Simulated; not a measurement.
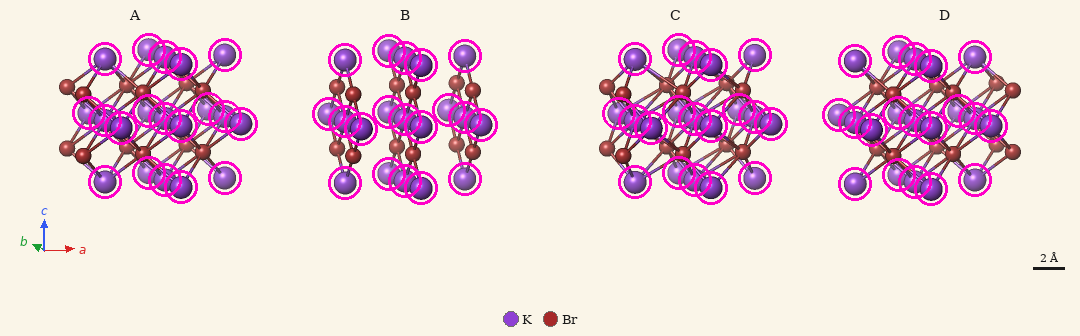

4 geometries from a converged minimum-energy path of a 2-atom cell of KBr (set up in Pm-3m), shuffled. Style: ball-and-stick. Shown: the atoms within 6.2 Å of the middle of the path, slightly off an axis. The moving atom is ringed, with any periodic copies. Bonds to atoms that aren't drawn are left out.

Level of theory: DFT, LDA, all-electron LAPW, scalar-relativistic. Settings: plane-wave cutoff 193 eV; k-point mesh 6 × 6 × 6; Fermi-Dirac smearing 0.02 eV; 5 movable images; climbing image.

Which of them lies highest in energy?

Answer. B. In order along the path, whose images run from 0 to 6: D (image 0, 0.00 eV), B (image 3, +0.55 eV), C (image 5, +0.08 eV), A (image 6, 0.00 eV). The K atom travels furthest, 4.04 Å from end to end, along +a, on a straight line. At the highest image its nearest neighbour (Br) is 2.86 Å away, against 3.50 Å at the start.

The run took about 50 core-minutes on a shared host.
